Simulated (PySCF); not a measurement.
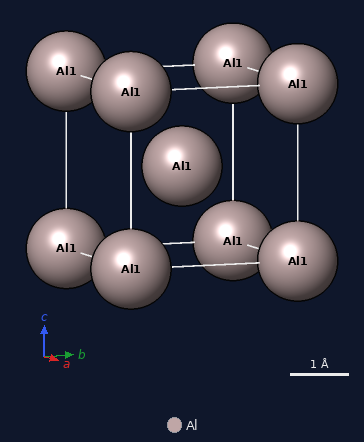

**Figure 1.** The structure as given in the input (spheres-only view of the cell 2 times as large as that of the calculation, set on its symmetry axes, seen slightly off an axis; atoms are numbered from 1 in the order of the input).

# Al: a changed input and its effect

System: Al (Im-3m, 1 atom in the cell).
Method of run A: Kohn-Sham DFT of a periodic cell in Gaussian orbitals, PBEsol, DZVP-MOLOPT-SR/GTH-PBE, no spin polarisation (PySCF 2.14.0).

The structure derives from a Materials Project entry. Its volume is 0.94 times that of the source entry. Text and figures count atoms from 1; the logs count them from 0 in places.

**Input file, run A**
```python
import json
import numpy as np
from pyscf.pbc import gto, scf, dft, df

cell = gto.Cell()
cell.a = '''
 -1.5587357247    1.5587357247    1.5587357247
  1.5587357247   -1.5587357247    1.5587357247
  1.5587357247    1.5587357247   -1.5587357247'''
cell.atom = '''
Al   0.0000000000    0.0000000000    0.0000000000'''
cell.unit = 'A'
cell.basis = 'DZVP-MOLOPT-SR-GTH-q3'
cell.pseudo = 'GTH-PBE-q3'
cell.ke_cutoff = 50  # hartree
cell.exp_to_discard = 0.02
cell.precision = 1e-08
cell.space_group_symmetry = True
cell.symmorphic = False
cell.max_memory = 2940  # MB
cell.verbose = 4
cell.build()

res = {}
kpts = cell.make_kpts([12, 12, 12], space_group_symmetry=True, time_reversal_symmetry=True)
cell.space_group_symmetry = False  # the mesh holds the operations; no search on the supercells of the integral code
mf = dft.KRKS(cell, kpts, xc='pbesol')
mf = mf.multigrid_numint()
mf = mf.smearing(sigma=0.00183747, method='fermi')  # hartree
mf.conv_tol = 1e-07
mf.max_cycle = 60

mf.kernel()
res.update(converged=bool(mf.converged), e_tot=mf.e_tot, nelec=cell.nelectron, nao=cell.nao, mesh=list(map(int, cell.mesh)), a=cell.lattice_vectors().tolist(), coords=cell.atom_coords().tolist(),
           mo_energy=[np.real(x).tolist() for x in mf.mo_energy], mo_occ=[np.real(x).tolist() for x in mf.mo_occ])
res.update(e_free=mf.e_free, e_zero=mf.e_zero)
res.update(kpts=kpts.kpts_scaled_ibz.tolist(), weights=kpts.weights_ibz.tolist())
res['parts'] = {k: float(np.real(v)) for k, v in mf.scf_summary.items() if np.isscalar(v)}
json.dump(res, open('results.json', 'w'))
if not mf.converged:
    raise SystemExit('SCF not converged')

print('levels (eV)')
for i, kp in enumerate(res['kpts'][:40]):
    print('k %7.4f %7.4f %7.4f  ' % tuple(kp), ' '.join('%.3f' % (x * 27.211386) for x in res['mo_energy'][i][:7]))

mf = mf.to_khf()  # unfold to the whole mesh
kpts = mf.kpts
# Mulliken populations
dm, s = np.asarray(mf.make_rdm1()), np.asarray(mf.get_ovlp())
sites = cell.aoslice_by_atom()[:, 2:]
tot = np.einsum('kij,kji->i', dm, s).real / len(kpts)
res['mulliken'] = [cell.atom_charge(i) - tot[a0:a1].sum() for i, (a0, a1) in enumerate(sites)]
print('Mulliken charges', np.round(res['mulliken'], 5))
res['done'] = True
json.dump(res, open('results.json', 'w'))
```

Launched with:
```bash
OMP_NUM_THREADS=2 python -u run.py > log
```

Hardware: 2 threads of Intel Xeon @ 2.50GHz (Skylake/Cascade Lake), 189 GiB of memory available, shared host.

**Output, shortened to warnings, some set-up lines, iterations and results (run A)**
```
k-points in IBZ                         weights
[...]
cycle= 1 E= -2.06446575986125  delta_E= 0.0396  |g|= 0.0817  |ddm|= 17.4
cycle= 2 E= -2.06450506595812  delta_E= -3.93e-05  |g|= 0.00247  |ddm|= 1.21
cycle= 3 E= -2.06450515610021  delta_E= -9.01e-08  |g|= 4.83e-05  |ddm|= 0.0374
    sigma = 0.00183747  Optimized mu = 0.327925522889  entropy = 0.0821300248881
nelec by numeric integration = 3.0000000000000213
    Total E(T) = -2.06450515577376  Free energy = -2.06465606723059  E0 = -2.06458061150217
Extra cycle  E= -2.06450515577376  delta_E= 3.26e-10  |g|= 1.13e-06  |ddm|= 0.000548
converged SCF energy = -2.06450515577376
levels (eV)
k  0.0000  0.0000  0.0000   -2.824 22.852 22.852 22.852 25.061 25.061 25.061
k  0.5000  0.5000  0.0000   4.241 4.935 17.692 17.940 20.059 22.195 31.418
k  0.5000  0.5000  0.5000   11.021 11.021 11.021 11.906 11.906 15.405 35.945
k  0.5833  0.4167 -0.0000   2.327 7.226 17.940 18.095 20.272 22.406 30.927
k  0.5833  0.5000  0.5000   9.151 9.700 11.204 12.879 14.353 16.401 34.176
k  0.5833  0.5833  0.4167   7.306 11.387 11.387 12.400 14.418 18.059 34.221
k  0.6667  0.3333  0.0000   0.491 10.196 18.559 18.671 20.913 23.005 29.995
k  0.6667  0.5000  0.4167   7.470 9.548 10.341 14.815 15.861 18.314 31.478
k  0.6667  0.5000  0.5000   7.374 8.108 11.753 13.852 17.688 18.829 30.583
k  0.6667  0.5833  0.4167   5.544 10.260 11.937 13.942 16.161 20.791 30.745
k  0.6667  0.6667  0.3333   3.753 12.491 12.491 13.932 15.845 23.384 30.606
k  0.6667  0.6667  0.6667   6.587 6.587 7.917 16.635 26.503 26.876 26.876
k  0.7500  0.2500  0.0000   -0.955 13.557 19.337 19.819 21.962 23.917 28.848
k  0.7500  0.4167  0.4167   7.767 7.767 9.055 18.141 18.141 19.399 28.141
k  0.7500  0.5000  0.4167   5.913 8.368 10.812 16.169 18.815 21.155 27.971
k  0.7500  0.5000  0.5000   5.998 6.763 12.674 14.989 21.431 21.564 26.809
k  0.7500  0.5833  0.3333   3.951 10.744 11.453 16.230 17.300 23.522 28.065
k  0.7500  0.5833  0.4167   4.147 8.972 12.860 15.229 19.470 23.702 26.980
k  0.7500  0.6667  0.3333   2.336 11.839 13.421 15.872 17.871 26.027 27.409
k  0.7500  0.6667  0.5833   4.718 7.187 9.745 16.826 24.873 26.673 28.646
k  0.7500  0.7500  0.2500   0.905 14.364 14.364 16.641 17.855 27.201 28.348
k  0.7500  0.7500  0.5000   2.734 9.547 10.499 17.213 25.030 25.245 29.878
k  0.7500  0.7500  0.7500   7.767 7.767 7.767 9.808 32.086 32.086 33.799
k  0.8333  0.1667  0.0000   -1.993 17.339 20.432 21.188 23.285 25.175 27.324
k  0.8333  0.4167  0.4167   6.390 7.069 9.383 19.502 21.679 21.861 24.799
k  0.8333  0.5000  0.3333   4.541 8.953 9.901 19.501 20.000 23.557 25.227
k  0.8333  0.5000  0.4167   4.724 7.232 11.936 17.480 22.099 23.865 24.947
k  0.8333  0.5000  0.5000   5.020 5.760 13.973 16.523 23.378 23.774 25.450
k  0.8333  0.5833  0.3333   2.739 9.927 12.344 17.954 20.432 24.457 26.617
k  0.8333  0.5833  0.4167   3.139 8.010 14.164 16.768 22.775 23.562 26.458
k  0.8333  0.5833  0.5833   4.825 5.548 12.384 17.193 23.009 26.390 29.614
[...]
```

The input of run B differs as follows (lines with − go, lines with + come):
```diff
- -1.5587357247    1.5587357247    1.5587357247
-  1.5587357247   -1.5587357247    1.5587357247
-  1.5587357247    1.5587357247   -1.5587357247'''
+ -1.6121581793    1.6121581793    1.6121581793
+  1.6121581793   -1.6121581793    1.6121581793
+  1.6121581793    1.6121581793   -1.6121581793'''
```

Predict how the results change.

With the same functional and potentials, run B lies 43.7 meV per atom lower. The volume per atom goes from 15.15 to 16.76 Å³. The number of SCF iterations is the same. On the same kind of shared host run B took about 0.62 times as long.

**Output, shortened to warnings, some set-up lines, iterations and results (run B)**
```
k-points in IBZ                         weights
[...]
cycle= 1 E= -2.06606117866075  delta_E= 0.00652  |g|= 0.0865  |ddm|= 16.6
cycle= 2 E= -2.06611756169635  delta_E= -5.64e-05  |g|= 0.00309  |ddm|= 1.28
cycle= 3 E= -2.06611754652467  delta_E= 1.52e-08  |g|= 6.78e-05  |ddm|= 0.0421
    sigma = 0.00183747  Optimized mu = 0.287347509806  entropy = 0.0788832842276
nelec by numeric integration = 3.0000000000000226
    Total E(T) = -2.06611754810174  Free energy = -2.06626249377001  E0 = -2.06619002093587
Extra cycle  E= -2.06611754810174  delta_E= -1.58e-09  |g|= 1.86e-06  |ddm|= 0.00081
converged SCF energy = -2.06611754810174
levels (eV)
k  0.0000  0.0000  0.0000   -3.170 21.205 21.205 21.205 22.493 22.493 22.493
k  0.5000  0.5000 -0.0000   3.548 3.988 16.076 16.475 18.229 20.411 29.213
k  0.5000  0.5000  0.5000   9.766 9.766 9.766 11.091 11.091 13.151 33.382
k  0.5833  0.4167 -0.0000   1.656 6.238 16.228 16.709 18.427 20.628 28.671
k  0.5833  0.5000  0.5000   8.160 8.550 9.940 11.827 13.259 14.250 31.721
k  0.5833  0.5833  0.4167   6.356 10.114 10.114 11.573 12.801 16.247 31.846
k  0.6667  0.3333 -0.0000   -0.072 9.043 16.684 17.395 19.018 21.243 27.710
k  0.6667  0.5000  0.4167   6.525 8.533 9.037 13.710 14.292 16.438 29.166
k  0.6667  0.5000  0.5000   6.497 7.004 10.463 12.589 16.418 16.765 28.369
k  0.6667  0.5833  0.4167   4.688 9.122 10.637 12.777 14.522 18.978 28.535
k  0.6667  0.6667  0.3333   2.995 11.163 11.163 13.066 13.964 21.482 28.546
k  0.6667  0.6667  0.6667   5.761 5.761 6.632 15.022 24.099 24.968 24.968
k  0.7500  0.2500 -0.0000   -1.428 12.211 17.450 18.461 19.974 22.171 26.669
k  0.7500  0.4167  0.4167   6.868 6.868 7.723 16.851 16.851 17.119 26.045
k  0.7500  0.5000  0.4167   5.050 7.331 9.559 14.753 17.160 19.337 25.912
k  0.7500  0.5000  0.5000   5.204 5.718 11.339 13.569 19.469 19.950 24.831
k  0.7500  0.5833  0.3333   3.184 9.658 10.106 15.087 15.400 21.616 26.028
k  0.7500  0.5833  0.4167   3.371 7.893 11.515 13.820 17.751 21.805 25.000
k  0.7500  0.6667  0.3333   1.661 10.607 12.046 14.560 16.135 23.978 25.442
k  0.7500  0.6667  0.5833   3.924 6.221 8.541 15.203 22.888 24.518 26.568
k  0.7500  0.7500  0.2500   0.316 12.939 12.939 15.700 15.797 25.354 26.158
k  0.7500  0.7500  0.5000   2.038 8.550 9.170 15.571 23.042 23.213 27.692
k  0.7500  0.7500  0.7500   6.876 6.876 6.876 8.178 29.766 29.766 30.983
k  0.8333  0.1667  0.0000   -2.398 15.759 18.536 19.712 21.138 23.392 25.212
k  0.8333  0.4167  0.4167   5.573 6.057 8.177 17.819 19.667 20.348 22.970
k  0.8333  0.5000  0.3333   3.747 7.986 8.600 17.951 18.138 21.747 23.351
k  0.8333  0.5000  0.4167   3.927 6.239 10.637 15.885 20.166 22.125 23.053
k  0.8333  0.5000  0.5000   4.283 4.767 12.577 14.947 21.590 21.612 23.712
k  0.8333  0.5833  0.3333   2.042 8.811 11.015 16.364 18.652 22.633 24.579
k  0.8333  0.5833  0.4167   2.421 6.980 12.757 15.185 20.808 21.770 24.512
k  0.8333  0.5833  0.5833   4.100 4.569 11.072 15.550 21.172 24.201 27.545
[...]
```

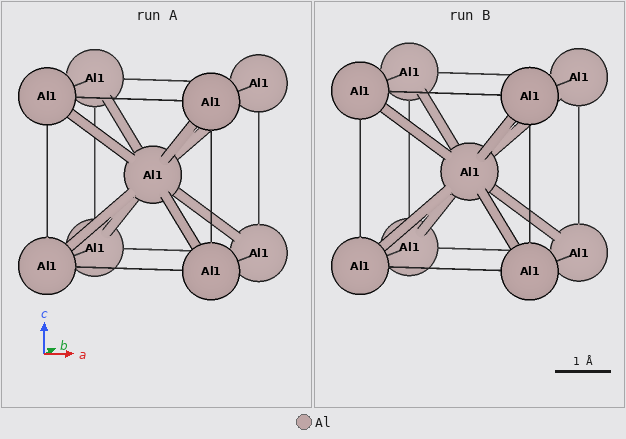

**Figure 2.** The two input geometries at one scale (ball-and-stick view of the cell 2 times as large as that of the calculation, set on its symmetry axes, seen slightly off an axis). The atoms keep their places relative to the cell (all moves are under 0.005 Å). The drawn cell changes as follows: a = b = c 3.117 → 3.224 Å (+3.4 %); the volume changes by +10.6 %. Among the contacts that change: Al1–Al1 2.700 → 2.792 Å.

**The two runs side by side**

| quantity | run A | run B |
| --- | --- | --- |
| outcome | converged | converged |
| free energy per atom (eV) | −56.1822 | −56.2259 |
| energy per atom, smearing taken to zero (eV) | −56.1801 | −56.2239 |
| gap on the mesh (eV) | 0.00 | 0.00 |
| volume per atom (Å³) | 15.15 | 16.76 |
| SCF iterations | 3 | 3 |
| irreducible k-points | 72 | 72 |
| basis functions | 13 | 13 |
| wall time (shared host) | 3.4 min | 2.1 min |
